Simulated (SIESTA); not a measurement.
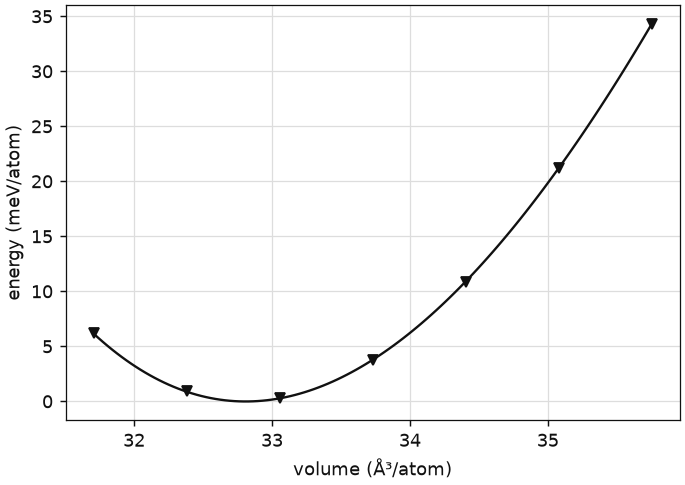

The picture above shows the energy against volume.

Calculation (SIESTA 5.4.2): DFT in numerical atomic orbitals with pseudopotentials, no spin polarisation; energies at scaled volumes of the given cell, shape and fractions fixed, counted from the fit's minimum, third-order Birch-Murnaghan fit. Level: LDA.

Q: For which of these solids was it computed?
A. MoS₂, R-3m (No. 166)
B. TePb, Fm-3m (No. 225)
C. TiMo, Cmmm (No. 65)

A: B, TePb: energy from 0.27 meV/atom to 34.27 meV/atom, V0 32.81 Å³/atom, B0 49.7 GPa. The others give: TiMo, energy from 0 meV/atom to 114 meV/atom, V0 15.13 Å³/atom, B0 202 GPa; MoS₂, energy from 0.00 meV/atom to 61.32 meV/atom, V0 18.11 Å³/atom, B0 152 GPa.

For MoS₂, limits of the calculation: mulliken charges of long orbitals; the atomic fractions, and in a volume scan the shape, are frozen while scaling, which makes layered, chain and framework solids too stiff.

For TePb, limits of the calculation: mulliken charges of long orbitals; spin-orbit coupling left out, heavy elements.

For TiMo, limits of the calculation: mulliken charges of long orbitals; the atomic fractions, and in a volume scan the shape, are frozen while scaling, which makes layered, chain and framework solids too stiff.

Wall times, where recorded: LDA single point (6 runs, 3 atoms), 4.6 to 5.5 min each; LDA equation of state (3 runs, 2 to 3 atoms), 4.1 to 36 min each. They ran on one thread of various Arm Neoverse and Intel Xeon processors. The times give a sense of scale, and aren't a controlled comparison. The hosts were shared, so the times are rough.
